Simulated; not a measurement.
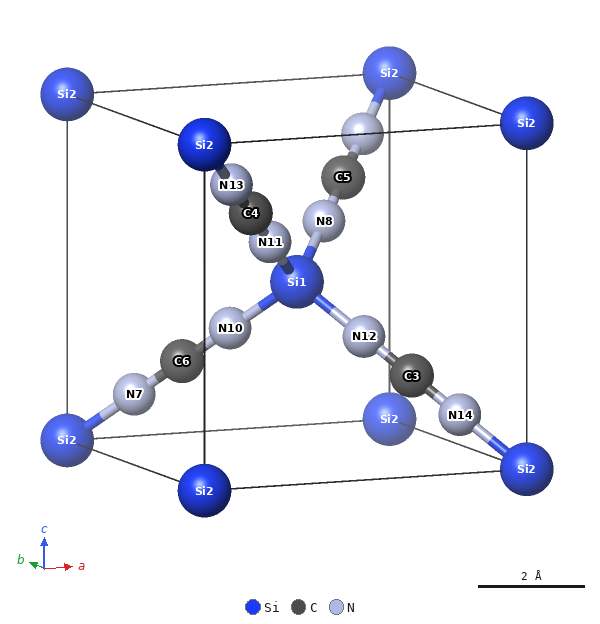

The starting point is a crystal of SiC₂N₄ (set up in Pn-3m). A ball-and-stick model of the cell of the calculation, seen slightly off an axis.

These are results of an electronic-structure code, DFT r2SCAN, scalar-relativistic, plane waves, PAW, not measurements. (plane-wave cutoff 500 eV; k-point mesh 4 × 4 × 4; occupations gaussian; smearing width 0.02 eV; no spin polarisation)

The variant: The volume is changed by +10.0 %. The atoms are relaxed in that cell.

Q: What is the effect?

A: It costs 62.1 meV per atom. Pressure: 0.0 GPa before, −8.8 GPa after. Cell: a = b = c 6.641 → 6.856 Å (+3.2 %). Volume +10.0 %. The largest moves relative to the cell, 0.016 Å, are those of N atoms. Si and C stay in place. Among the bonded contacts that change: N–Si 1.676 → 1.745 Å, C–N 1.200 → 1.223 Å. The space group stays Pn-3m (No. 224).

The changed structure in the same view:

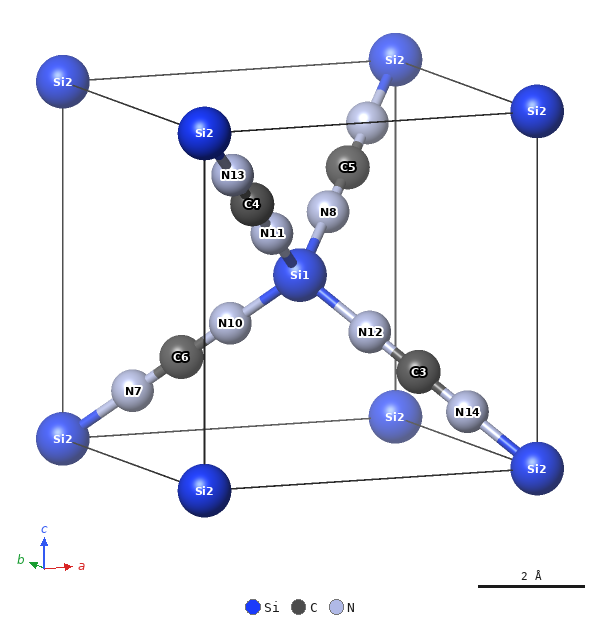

Wall-clock times with 14 atoms in the input: r2SCAN relaxation, 47 s; r2SCAN cell relaxation, 66 s. They ran on 4 threads of Intel Xeon at 2.5 GHz (Skylake/Cascade Lake). Each time covers all that its run computed. The hosts were shared, so the times are rough. The program was a development build.
